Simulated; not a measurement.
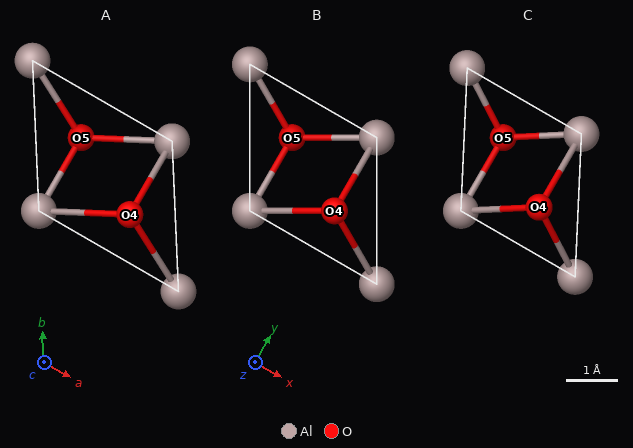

Energy scan for a crystal of Al$_{2}$O$_{3}$ (P-6m2), in which the cell is strained along x alone, with the atoms kept at their fractional coordinates. x, y and z are the Cartesian axes of the input. A ball-and-stick model of the cell of the calculation, repeated 1 × 1 × 1 with one cell outlined, seen along the c axis.

Method: DFT r2SCAN, scalar-relativistic, plane waves, PAW. Set-up: plane-wave cutoff 500 eV; k-point mesh 12 × 12 × 4; occupations gaussian; smearing width 0.05 eV; no spin polarisation. Energies (free energies at the smearing named) are counted from the cell as listed in its source, which wasn't relaxed.

**Rank the frames from lowest to highest energy.**

Lowest first: B (the strain 0.00, 0.0 meV/atom), C (the strain −0.10, 146.0 meV/atom), A (the strain 0.10, 162.6 meV/atom). Over the whole scan: the lowest computed point lies at the strain −0.025 (−1.1 meV/atom). The end points stand at 146.0 meV/atom (−0.10) and 162.6 meV/atom (0.10). The unrelaxed reference is under a pressure of −4.5 GPa, which tilts the curve. The distortion takes the space group from P-6m2 to Amm2. At the strain −0.10 the cell of the drawing goes a 2.884 → 2.596 Å, b 2.884 → 2.815 Å, γ 120.0° → 117.5°.

Limits of the set-up: without a dispersion correction the spacing of layers or molecules that only dispersion holds together is unreliable.

Cost: 10 of the runs behind this (r2SCAN single point; inputs of 5 atoms) took 13 to 20 s of wall time each (median 15 s), on one thread of Intel Xeon 6975P-C (Granite Rapids) or virtual AMD Turin (Zen 5). Launch command: `dft run input.yaml --threads 1 --pin off --max-ram 2560MiB --backend cpu --events-out ev --progress --plain --runs-dir out`. The hosts were shared, so the times are rough. The program was a development build.
